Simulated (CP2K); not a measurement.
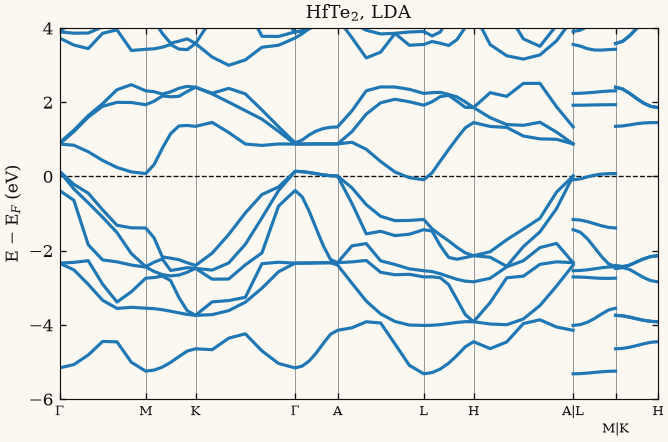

Band structure of CdI2-type HfTe2, space group P-3m1 (No. 164), 3 atoms in the cell (a = 3.992 Å, c = 7.032 Å (hexagonal axes)). Method: LDA, GTH_POTENTIALS Hf GTH-PADE-q12, Te GTH-PADE-q6; TZVP-MOLOPT-PBE-GTH basis, no spin polarisation, no spin-orbit coupling, 8×8×4 k mesh, Fermi-Dirac smearing of 0.026 eV (CP2K 2026.2). Energies are counted from the Fermi level. The path has few k points, so lines between them are rough.

A metal: bands cross the Fermi level along this path. The last band that the electron count would fill rises to 0.14 eV above the Fermi level at Γ, leaving holes there, and the next band dips to 0.09 eV below it at L, holding electrons: an overlap of 0.23 eV. At H the nearest levels lie 2.13 eV below and 1.45 eV above the Fermi level.

The basis of atomic orbitals isn't converged, which shifts gaps and empty levels. Spin-orbit coupling is left out, which matters for Hf and Te. The bands overlap only a little at an even electron count, and semilocal functionals can close small gaps, so the real material need not be a metal. The cell is at −6 GPa in this functional. The cell is a database's computed one. Bands are joined in order of energy, so crossings between the computed points show as kinks or gaps.

Cost: the LDA band structure behind this (3 atoms in its input) took 21 s of wall time on one thread of Arm Neoverse V1. The command was `OMP_NUM_THREADS=1 cp2k.psmp -i hfte2_bands.inp -o hfte2_bands.out`. The host was shared with other jobs, which can slow a run.
